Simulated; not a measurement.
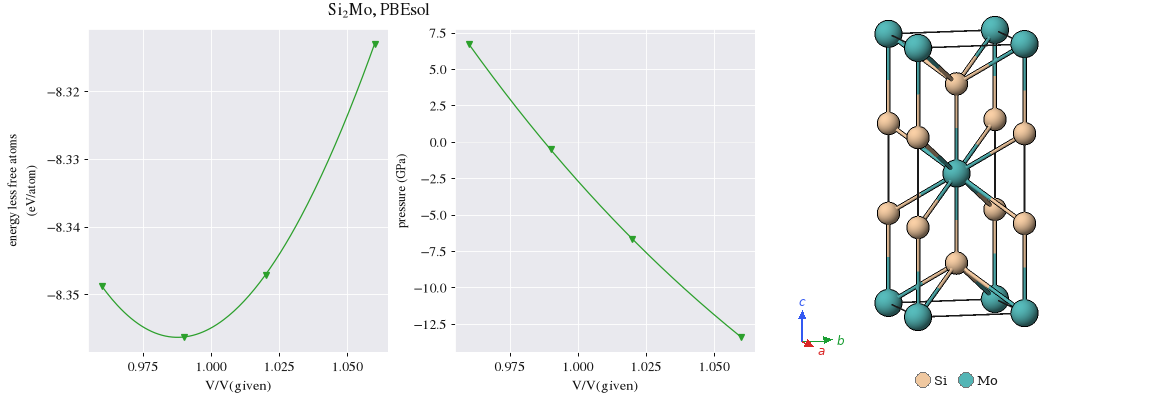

The plot gives the computed energy less free atoms and pressure against V/V(given) for Si₂Mo, space group I4/mmm (No. 139). The conventional cell is drawn beside the plot.

Cell as given: a = 4.535 Å, b = 4.535 Å, c = 4.535 Å, α = 138.68°, β = 138.68°, γ = 59.86°; 3 atoms.

How it was computed, with an electronic-structure code: periodic Kohn-Sham DFT of a crystal at fixed atoms, scaled to the stated factor times the given cell; pressure positive in compression, energy less spherical unpolarised free atoms. Level: PBEsol.

- method: all-electron LAPW
- relativity: scalar
- k mesh: 16×16×16
- occupations: Fermi–Dirac
- smearing width: 0.08 eV
- basis error target: 1 (meV/atom)
- nucleus: Gaussian

V(given) is 13.42 Å³/atom.

**At which V/V(given) is the energy less free atoms least?**

The lowest computed point is at V/V(given) 0.99 (−8.3563 eV/atom).

**Read off the course of the pressure.**

It falls from 6.7 GPa at V/V(given) 0.96 to −13.4 GPa at 1.06, and changes sign near 0.99.

Note: the atomic fractions, and in a volume scan the shape, are frozen while scaling, which makes layered, chain and framework solids too stiff.

Cost: 4 timed runs behind this (inputs of 3 atoms) needed 93 s to 1.8 min of wall time each, on one thread of Arm Neoverse V2. Launch command: `dft run input.yaml --threads 1 --pin off --max-ram 4096MiB --backend cpu --events-out ev --progress --plain --runs-dir out`. The hosts were shared, so the times are rough. The program was a development build.
